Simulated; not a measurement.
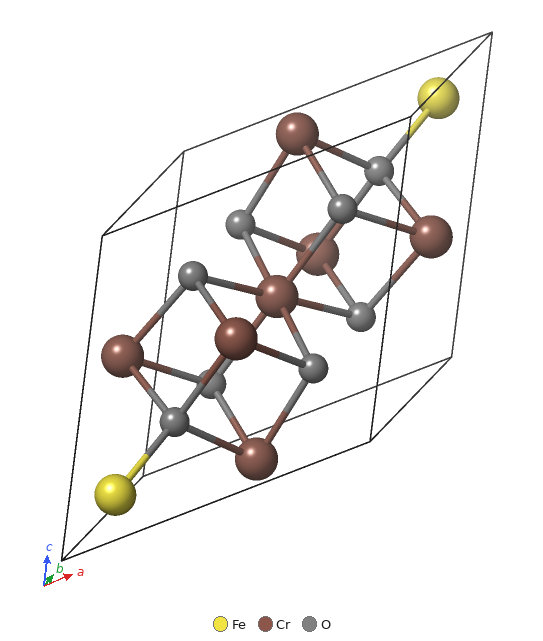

The structure above is drawn in ball-and-stick style and viewed slightly off an axis. Atoms at the boundary of the simulation cell (the box) are drawn once for each face, edge or corner they touch.

```
CELL_PARAMETERS angstrom
0.00000 4.23618 4.23618
4.23618 0.00000 4.23618
4.23618 4.23618 0.00000
ATOMIC_POSITIONS crystal
Fe 0.12500 0.12500 0.12500
Fe 0.87500 0.87500 0.87500
Cr 0.50000 0.50000 0.50000
Cr 0.00000 0.50000 0.50000
Cr 0.50000 0.50000 0.00000
Cr 0.50000 0.00000 0.50000
O 0.26265 0.26265 0.26265
O 0.28795 0.73735 0.73735
O 0.26265 0.26265 0.71205
O 0.73735 0.28795 0.73735
O 0.71205 0.26265 0.26265
O 0.73735 0.73735 0.73735
O 0.26265 0.71205 0.26265
O 0.73735 0.73735 0.28795
```

Computational set-up: unnamed code, DFT, PAW plane waves, PBE+U, plane-wave cutoff 420 eV, k-points on a 5×5×5 grid, Gaussian smearing of 0.2 eV, U_eff = 6.09 eV on Cr d, U_eff = 5.81 eV on Fe d, collinear spins.

What moments result, and how are they ordered?

In the lowest state found: ferrimagnetic (within this cell). Site moments: 4 Cr +2.5 μB and 2 Fe −3.4 μB. The net spin moment of the whole cell is 4.0 μB, including what lies between the atoms and on sites without an arrow.

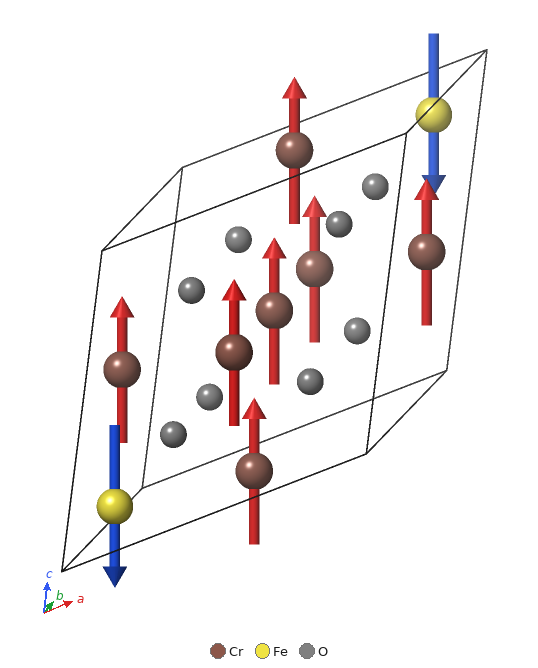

Arrows are the site magnetic moments above 0.25 μB (those induced on non-metal atoms are left out); longer means larger, and red and blue are up and down (without spin-orbit coupling the axis itself is arbitrary).

Where the cell comes from: a structure as deposited in the Crystallography Open Database, scaled to 103.5 % of the listed volume. No relaxation was applied. A calculation with the program used it as input.

At this level of theory the cell isn't at rest (compressed, at 5 GPa), so its distances can differ from those at equilibrium, the more so the softer the solid, and its magnetic state may change on relaxation.

Timing: the run behind this (14 atoms in its input) took 5 min of wall time on 2 threads (processor not recorded). The program was a development build.
